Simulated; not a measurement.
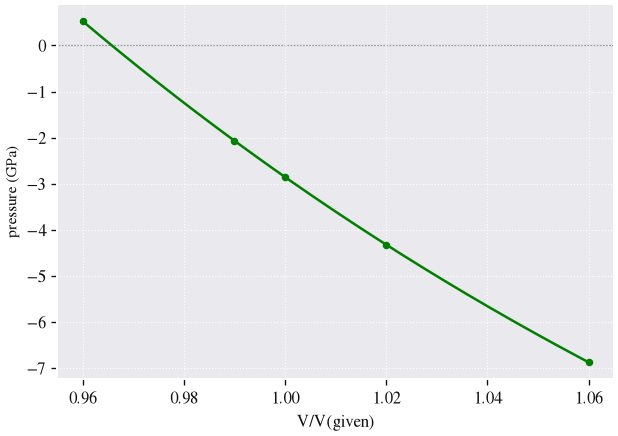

The plot gives the computed pressure against V/V(given).

Computed with an electronic-structure code: periodic Kohn-Sham DFT of a crystal at fixed atoms, scaled to the stated factor times the given cell; pressure positive in compression. Level: PBEsol.

### For which of these solids was it computed?
A. HfRh₃, Pm-3m (No. 221), 15.0 Å³/atom
B. NbB₂, P6/mmm (No. 191), 9.1 Å³/atom
C. Y₂C, R-3m (No. 166), 22.7 Å³/atom

C, Y₂C: pressure from −6.872 GPa to 0.527 GPa. The others give: HfRh₃, pressure from −14.7 GPa to 7.4 GPa; NbB₂, pressure from −12.0 GPa to 19.7 GPa.

For HfRh₃, limits of the calculation: PAW files made with PBE; field gradient without spin-orbit coupling on heavy atoms; no gap: field gradients move with the k mesh; no spin-orbit coupling on heavy atoms.

For NbB₂, limits of the calculation: PAW files made with PBE; field gradient without spin-orbit coupling on heavy atoms; no gap: field gradients move with the k mesh; the atomic fractions, and in a volume scan the shape, are frozen while scaling, which makes layered, chain and framework solids too stiff.

For Y₂C, limits of the calculation: no gap: field gradients move with the k mesh; the atomic fractions, and in a volume scan the shape, are frozen while scaling, which makes layered, chain and framework solids too stiff.

Timing: 14 timed runs behind this (inputs of 3 to 4 atoms) took 4.3 to 36 s of wall time each (median 8.7 s), on one thread of Arm Neoverse V2. Launch command: `dft run input.yaml --threads 1 --pin off --max-ram 4096MiB --backend cpu --events-out ev --progress --plain --runs-dir out`. The hosts were shared, and the program was a development build.
